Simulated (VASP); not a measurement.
**Run report: PdTe2, optical-spectrum calculation (part 2 of 3)**

The same run, continued: PdTe2 (P-3m1, 3 atoms in the cell); Kohn-Sham DFT of a periodic cell, TPSS, VASP PAW PBE potentials, recommended, release 54, no spin polarisation (VASP 6.6.1); cutoff 800 eV, 8×8×5 k-mesh, methfessel-paxton 2 of 0.1 eV. The structure derives from an entry of the Crystallography Open Database.

Geometry of the input (Å; fractional positions):
```
4.0365  0.0000  0.0000
-2.0183  3.4957  0.0000
0.0000  0.0000  5.1262
Te 0.6667  0.3333  0.7500
Te 0.3333  0.6667  0.2500
Pd 0.0000  0.0000  0.0000
```

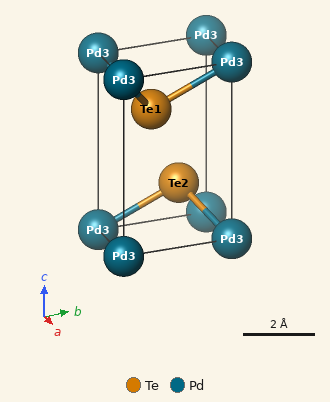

Figure 1. The structure (ball-and-stick view of the cell of the calculation, seen slightly off an axis; atoms are numbered from 1 in the order of the input).

## Parts of OUTCAR, continued
```
 -----------------------------------------------------------------------------
  energy-cutoff  :      800.00
  volume of cell :       72.33
      direct lattice vectors                 reciprocal lattice vectors
     4.036500000  0.000000000  0.000000000     0.247739378  0.143032397  0.000000000
    -2.018250000  3.495711542  0.000000000     0.000000000  0.286064793  0.000000000
     0.000000000  0.000000000  5.126200000     0.000000000  0.000000000  0.195076275

 POSITION                                       TOTAL-FORCE (eV/Angst)
 -----------------------------------------------------------------------------------
      2.01825      1.16524      3.84465         0.000000     -0.000000     -0.865300
     -0.00000      2.33047      1.28155        -0.000000      0.000000      0.865300
      0.00000      0.00000      0.00000        -0.000000      0.000000      0.000000
 -----------------------------------------------------------------------------------
    total drift:                               -0.000000     -0.000000     -0.000000

  FREE ENERGIE OF THE ION-ELECTRON SYSTEM (eV)
  ---------------------------------------------------
  free  energy   TOTEN  =       -36.6657078076 eV

  energy  without entropy=      -36.6647512580  energy(sigma->0) =      -36.66546867

 electrical conductivity sigma (Mega S m-1) (frequency dependency in vasprun.xml)
  --------------------------------------------------------------------------------------
       0.093       0.000       0.000
       0.000       0.093       0.000
       0.000       0.000       0.060

  frequency dependent IMAGINARY DIELECTRIC FUNCTION (independent particle, no local field effects) density-density
     E(ev)      X         Y         Z        XY        YZ        ZX
  --------------------------------------------------------------------------------------------------------------
     0.00000     0.00000     0.00000     0.00000     0.00000     0.00000     0.00000
     0.48955   117.17289   117.17289    42.23912     0.00000    -0.00000    -0.00000
     0.97911    45.10302    45.10302    30.90219     0.00000    -0.00000    -0.00000
     1.46866    33.04714    33.04714    39.78940    -0.00000    -0.00000     0.00000
     1.95822    17.39613    17.39613    19.24311    -0.00000    -0.00000     0.00000
     2.44777    14.13629    14.13629    16.69971     0.00000     0.00000    -0.00000
     2.93733     7.62273     7.62273    11.05342    -0.00000     0.00000    -0.00000
     3.42688     5.08313     5.08313     4.79056    -0.00000     0.00000    -0.00000
     3.91644     4.52644     4.52644     4.53066     0.00000     0.00000     0.00000
     4.40599     4.86654     4.86654     7.40138    -0.00000    -0.00000    -0.00000
     4.89555     4.43484     4.43484     3.66277    -0.00000    -0.00000    -0.00000
     5.38510     4.52686     4.52686     4.25461    -0.00000    -0.00000    -0.00000
     5.87466     5.23344     5.23344     4.36672    -0.00000     0.00000     0.00000
     6.36421     5.57501     5.57501     4.42818     0.00000    -0.00000    -0.00000
     6.85377     8.42947     8.42947     4.72145    -0.00000    -0.00000     0.00000
     7.34332     4.03451     4.03451     2.81511    -0.00000    -0.00000    -0.00000
     7.83288     3.72920     3.72920     4.92039    -0.00000    -0.00000     0.00000
     8.32243     4.00695     4.00695     4.12172    -0.00000     0.00000     0.00000
     8.81199     3.47129     3.47129     3.73791     0.00000     0.00000     0.00000
     9.30154     3.88735     3.88735     3.61695     0.00000     0.00000     0.00000
     9.79110     3.32324     3.32324     2.98375    -0.00000    -0.00000     0.00000
    10.28065     2.89234     2.89234     2.43140    -0.00000    -0.00000     0.00000
    10.77021     2.60510     2.60510     2.14661     0.00000     0.00000     0.00000
    11.25976     2.20261     2.20261     2.25548     0.00000     0.00000    -0.00000
    11.74932     1.97366     1.97366     2.40967    -0.00000     0.00000     0.00000
    12.23887     1.66973     1.66973     1.98001    -0.00000    -0.00000    -0.00000
    12.72843     1.67656     1.67656     1.81781     0.00000    -0.00000     0.00000
    13.21798     1.47118     1.47118     1.83274     0.00000    -0.00000     0.00000
    13.70754     1.24454     1.24454     1.45252     0.00000     0.00000     0.00000
    14.19709     1.00016     1.00016     1.28717     0.00000     0.00000    -0.00000
    14.68665     0.89843     0.89843     1.06152     0.00000    -0.00000     0.00000
    15.17620     0.91548     0.91548     0.91055     0.00000    -0.00000     0.00000
    15.66576     0.70967     0.70967     1.04228     0.00000     0.00000     0.00000
    16.15531     0.73073     0.73073     0.80476    -0.00000     0.00000    -0.00000
    16.64487     0.64412     0.64412     0.91079     0.00000    -0.00000    -0.00000
    17.13442     0.59966     0.59966     0.66013     0.00000    -0.00000    -0.00000
    17.62397     0.50558     0.50558     0.54979     0.00000    -0.00000     0.00000
    18.11353     0.48488     0.48488     0.60479     0.00000     0.00000    -0.00000
    18.60308     0.43550     0.43550     0.63735     0.00000    -0.00000     0.00000
    19.09264     0.40603     0.40603     0.44849     0.00000     0.00000    -0.00000
    19.58219     0.40233     0.40233     0.46065     0.00000     0.00000     0.00000
    20.07175     0.37884     0.37884     0.34885    -0.00000    -0.00000     0.00000
    20.56130     0.41627     0.41627     0.41200    -0.00000     0.00000    -0.00000
    21.05086     0.29640     0.29640     0.40042     0.00000    -0.00000    -0.00000
    21.54041     0.37032     0.37032     0.35197    -0.00000     0.00000    -0.00000
    22.02997     0.31521     0.31521     0.37074    -0.00000    -0.00000    -0.00000
    22.51952     0.28629     0.28629     0.30485     0.00000     0.00000     0.00000
    23.00908     0.28105     0.28105     0.30949     0.00000     0.00000     0.00000
    23.49863     0.25076     0.25076     0.26102    -0.00000     0.00000    -0.00000
    23.98819     0.24762     0.24762     0.33798     0.00000    -0.00000    -0.00000
    24.47774     0.22512     0.22512     0.27423     0.00000     0.00000    -0.00000
    24.96730     0.22150     0.22150     0.24301     0.00000    -0.00000    -0.00000
    25.45685     0.19019     0.19019     0.21463     0.00000    -0.00000    -0.00000
    25.94641     0.18286     0.18286     0.21401     0.00000    -0.00000    -0.00000
    26.43596     0.18715     0.18715     0.17099     0.00000     0.00000     0.00000
    26.92552     0.16159     0.16159     0.18012    -0.00000     0.00000     0.00000
    27.41507     0.16268     0.16268     0.16928    -0.00000    -0.00000     0.00000
    27.90463     0.12982     0.12982     0.15194    -0.00000    -0.00000     0.00000
    28.39418     0.10015     0.10015     0.12825    -0.00000    -0.00000    -0.00000
    28.88374     0.09010     0.09010     0.11045    -0.00000    -0.00000     0.00000
    29.37329     0.07760     0.07760     0.08030    -0.00000     0.00000     0.00000
    29.86285     0.04861     0.04861     0.05890    -0.00000     0.00000     0.00000
    30.35240     0.04170     0.04170     0.04096    -0.00000     0.00000     0.00000
    30.84196     0.02838     0.02838     0.02638    -0.00000    -0.00000     0.00000
    31.33151     0.02688     0.02688     0.01929    -0.00000    -0.00000    -0.00000
    31.82107     0.02223     0.02223     0.01268    -0.00000     0.00000     0.00000
    32.31062     0.01523     0.01523     0.00701     0.00000     0.00000    -0.00000
    32.80018     0.00848     0.00848     0.00578     0.00000     0.00000    -0.00000
    33.28973     0.00560     0.00560     0.00500     0.00000     0.00000    -0.00000
    33.77929     0.00495     0.00495     0.00481    -0.00000     0.00000     0.00000
    34.26884     0.00454     0.00454     0.00414    -0.00000    -0.00000    -0.00000
    34.75839     0.00395     0.00395     0.00412    -0.00000     0.00000    -0.00000
    35.24795     0.00426     0.00426     0.00349    -0.00000    -0.00000    -0.00000
    35.73750     0.00388     0.00388     0.00365    -0.00000    -0.00000    -0.00000
    36.22706     0.00317     0.00317     0.00329    -0.00000    -0.00000    -0.00000
    36.71661     0.00299     0.00299     0.00318    -0.00000    -0.00000    -0.00000
    37.20617     0.00276     0.00276     0.00403    -0.00000    -0.00000    -0.00000
    37.69572     0.00215     0.00215     0.00265    -0.00000    -0.00000    -0.00000
    38.18528     0.00213     0.00213     0.00204    -0.00000    -0.00000    -0.00000
    38.67483     0.00171     0.00171     0.00185    -0.00000    -0.00000    -0.00000
    39.16439     0.00162     0.00162     0.00170    -0.00000    -0.00000     0.00000
    39.65394     0.00145     0.00145     0.00156    -0.00000    -0.00000    -0.00000
    40.14350     0.00138     0.00138     0.00140    -0.00000    -0.00000    -0.00000
    40.63305     0.00129     0.00129     0.00132    -0.00000    -0.00000    -0.00000
    41.12261     0.00123     0.00123     0.00126    -0.00000    -0.00000    -0.00000
    41.61216     0.00118     0.00118     0.00120    -0.00000    -0.00000    -0.00000
    42.10172     0.00113     0.00113     0.00115    -0.00000    -0.00000    -0.00000
    42.59127     0.00108     0.00108     0.00110    -0.00000    -0.00000    -0.00000
    43.08083     0.00104     0.00104     0.00106    -0.00000    -0.00000    -0.00000
    43.57038     0.00099     0.00099     0.00101    -0.00000    -0.00000    -0.00000
    44.05994     0.00096     0.00096     0.00097    -0.00000    -0.00000    -0.00000
    44.54949     0.00092     0.00092     0.00094    -0.00000    -0.00000    -0.00000
    45.03905     0.00088     0.00088     0.00090    -0.00000    -0.00000    -0.00000
    45.52860     0.00085     0.00085     0.00087    -0.00000    -0.00000    -0.00000
    46.01816     0.00082     0.00082     0.00083    -0.00000    -0.00000    -0.00000
    46.50771     0.00079     0.00079     0.00080    -0.00000    -0.00000    -0.00000
    46.99727     0.00076     0.00076     0.00077    -0.00000    -0.00000    -0.00000
    47.48682     0.00074     0.00074     0.00075    -0.00000    -0.00000    -0.00000
    47.97638     0.00071     0.00071     0.00072    -0.00000    -0.00000    -0.00000
    48.46593     0.00069     0.00069     0.00070    -0.00000    -0.00000    -0.00000

  frequency dependent      REAL DIELECTRIC FUNCTION (independent particle, no local field effects) density-density
     E(ev)        X           Y           Z          XY          YZ          ZX
  --------------------------------------------------------------------------------------------------------------
     0.00000    85.15724    85.15724    55.36218     0.00000    -0.00000    -0.00000
     0.48955    83.71646    83.71646    64.56808    -0.00000    -0.00000     0.00000
     0.97911    18.04668    18.04668    11.12604    -0.00000    -0.00000    -0.00000
     1.46866    -6.57311    -6.57311    16.03936    -0.00000    -0.00000     0.00000
     1.95822     0.48362     0.48362    10.19551    -0.00000    -0.00000    -0.00000
     2.44777   -10.22228   -10.22228   -13.67690     0.00000     0.00000     0.00000
     2.93733    -5.00012    -5.00012    -6.78536    -0.00000     0.00000     0.00000
     3.42688    -1.76440    -1.76440    -4.52036     0.00000     0.00000     0.00000
     3.91644    -1.42960    -1.42960    -0.61517    -0.00000     0.00000     0.00000
     4.40599    -0.12709    -0.12709    -1.38348    -0.00000    -0.00000     0.00000
     4.89555     2.03955     2.03955    -0.43364     0.00000     0.00000     0.00000
     5.38510     1.90215     1.90215     0.09851    -0.00000    -0.00000     0.00000
     5.87466     1.56080     1.56080     0.78402     0.00000     0.00000     0.00000
     6.36421     1.98190     1.98190    -0.71508    -0.00000     0.00000     0.00000
     6.85377    -0.77788    -0.77788    -0.27500    -0.00000    -0.00000     0.00000
     7.34332    -1.99563    -1.99563     0.12455    -0.00000     0.00000     0.00000
     7.83288    -1.22903    -1.22903    -0.04372     0.00000     0.00000     0.00000
     8.32243    -0.43048    -0.43048    -0.52783     0.00000     0.00000     0.00000
     8.81199    -0.56055    -0.56055    -0.13514     0.00000     0.00000     0.00000
     9.30154    -0.85040    -0.85040    -1.00217     0.00000    -0.00000     0.00000
     9.79110    -1.08402    -1.08402    -0.81266    -0.00000    -0.00000     0.00000
    10.28065    -1.49133    -1.49133    -0.97767    -0.00000     0.00000     0.00000
    10.77021    -0.92772    -0.92772    -0.47369     0.00000     0.00000    -0.00000
    11.25976    -1.41108    -1.41108    -0.24405    -0.00000     0.00000    -0.00000
    11.74932    -1.27084    -1.27084    -0.87508     0.00000     0.00000     0.00000
    12.23887    -1.03245    -1.03245    -0.72089     0.00000    -0.00000     0.00000
    12.72843    -0.83481    -0.83481    -0.37559     0.00000     0.00000     0.00000
    13.21798    -0.78862    -0.78862    -0.63241     0.00000     0.00000    -0.00000
    13.70754    -0.90329    -0.90329    -0.90937     0.00000     0.00000     0.00000
    14.19709    -0.69049    -0.69049    -0.77491     0.00000    -0.00000     0.00000
    14.68665    -0.59378    -0.59378    -0.56712     0.00000     0.00000    -0.00000
    15.17620    -0.64831    -0.64831    -0.41739    -0.00000     0.00000    -0.00000
    15.66576    -0.41579    -0.41579    -0.43864    -0.00000     0.00000     0.00000
    16.15531    -0.47543    -0.47543    -0.36397     0.00000     0.00000    -0.00000
    16.64487    -0.37520    -0.37520    -0.38813     0.00000     0.00000    -0.00000
    17.13442    -0.11544    -0.11544    -0.25789     0.00000     0.00000     0.00000
    17.62397    -0.21301    -0.21301    -0.20276     0.00000     0.00000    -0.00000
    18.11353    -0.14643    -0.14643    -0.08684     0.00000     0.00000     0.00000
    18.60308    -0.02275    -0.02275    -0.09270    -0.00000     0.00000     0.00000
    19.09264    -0.01026    -0.01026    -0.06230    -0.00000     0.00000     0.00000
    19.58219     0.08090     0.08090     0.04873    -0.00000     0.00000     0.00000
    20.07175     0.10630     0.10630     0.04857    -0.00000     0.00000     0.00000
    20.56130     0.09506     0.09506     0.11150     0.00000    -0.00000    -0.00000
    21.05086     0.14735     0.14735     0.15877     0.00000    -0.00000     0.00000
    21.54041     0.19249     0.19249     0.19945    -0.00000     0.00000     0.00000
    22.02997     0.18114     0.18114     0.17847     0.00000     0.00000     0.00000
    22.51952     0.25142     0.25142     0.24671     0.00000     0.00000     0.00000
    23.00908     0.22991     0.22991     0.27243    -0.00000    -0.00000    -0.00000
    23.49863     0.29741     0.29741     0.30972    -0.00000     0.00000    -0.00000
    23.98819     0.31154     0.31154     0.33862    -0.00000    -0.00000    -0.00000
    24.47774     0.33772     0.33772     0.29263    -0.00000     0.00000     0.00000
    24.96730     0.34261     0.34261     0.29509     0.00000     0.00000     0.00000
    25.45685     0.33801     0.33801     0.33839    -0.00000     0.00000     0.00000
    25.94641     0.37243     0.37243     0.31200    -0.00000     0.00000     0.00000
    26.43596     0.39427     0.39427     0.37314    -0.00000     0.00000     0.00000
    26.92552     0.38712     0.38712     0.37869    -0.00000    -0.00000     0.00000
    27.41507     0.39700     0.39700     0.42199    -0.00000     0.00000    -0.00000
    27.90463     0.42050     0.42050     0.38321    -0.00000     0.00000     0.00000
    28.39418     0.42353     0.42353     0.40024     0.00000     0.00000     0.00000
    28.88374     0.45486     0.45486     0.42671     0.00000     0.00000     0.00000
    29.37329     0.46666     0.46666     0.41269    -0.00000     0.00000     0.00000
    29.86285     0.50174     0.50174     0.47620     0.00000     0.00000     0.00000
    30.35240     0.50658     0.50658     0.48395    -0.00000     0.00000     0.00000
    30.84196     0.52715     0.52715     0.50510     0.00000     0.00000     0.00000
    31.33151     0.55904     0.55904     0.54182     0.00000     0.00000     0.00000
    31.82107     0.56911     0.56911     0.56007     0.00000     0.00000     0.00000
    32.31062     0.58861     0.58861     0.58253     0.00000     0.00000     0.00000
    32.80018     0.60648     0.60648     0.60247     0.00000     0.00000     0.00000
    33.28973     0.62559     0.62559     0.62061     0.00000     0.00000     0.00000
    33.77929     0.64175     0.64175     0.63616     0.00000     0.00000     0.00000
    34.26884     0.65532     0.65532     0.65002     0.00000     0.00000     0.00000
    34.75839     0.66830     0.66830     0.66359     0.00000     0.00000     0.00000
    35.24795     0.68033     0.68033     0.67565     0.00000     0.00000     0.00000
    35.73750     0.69067     0.69067     0.68674     0.00000     0.00000     0.00000
    36.22706     0.70086     0.70086     0.69730     0.00000     0.00000     0.00000
    36.71661     0.71061     0.71061     0.70730     0.00000     0.00000     0.00000
    37.20617     0.72009     0.72009     0.71609     0.00000     0.00000     0.00000
    37.69572     0.72861     0.72861     0.72490     0.00000     0.00000     0.00000
    38.18528     0.73696     0.73696     0.73313     0.00000     0.00000     0.00000
    38.67483     0.74482     0.74482     0.74136     0.00000     0.00000     0.00000
    39.16439     0.75234     0.75234     0.74925     0.00000     0.00000     0.00000
    39.65394     0.75947     0.75947     0.75649     0.00000     0.00000     0.00000
    40.14350     0.76626     0.76626     0.76344     0.00000     0.00000     0.00000
    40.63305     0.77276     0.77276     0.77010     0.00000     0.00000     0.00000
    41.12261     0.77894     0.77894     0.77643     0.00000     0.00000     0.00000
    41.61216     0.78484     0.78484     0.78246     0.00000     0.00000     0.00000
    42.10172     0.79049     0.79049     0.78823     0.00000     0.00000     0.00000
    42.59127     0.79589     0.79589     0.79374     0.00000     0.00000     0.00000
    43.08083     0.80107     0.80107     0.79902     0.00000     0.00000     0.00000
    43.57038     0.80604     0.80604     0.80409     0.00000     0.00000     0.00000
    44.05994     0.81081     0.81081     0.80895     0.00000     0.00000     0.00000
    44.54949     0.81540     0.81540     0.81362     0.00000     0.00000     0.00000
    45.03905     0.81981     0.81981     0.81811     0.00000     0.00000     0.00000
    45.52860     0.82406     0.82406     0.82243     0.00000     0.00000     0.00000
    46.01816     0.82815     0.82815     0.82659     0.00000     0.00000     0.00000
    46.50771     0.83209     0.83209     0.83059     0.00000     0.00000     0.00000
    46.99727     0.83588     0.83588     0.83446     0.00000     0.00000     0.00000
    47.48682     0.83955     0.83955     0.83818     0.00000     0.00000     0.00000
    47.97638     0.84309     0.84309     0.84177     0.00000     0.00000     0.00000
    48.46593     0.84651     0.84651     0.84524     0.00000     0.00000     0.00000
```

Launch command: `mpirun -np 1 vasp_std > vasp.out`.
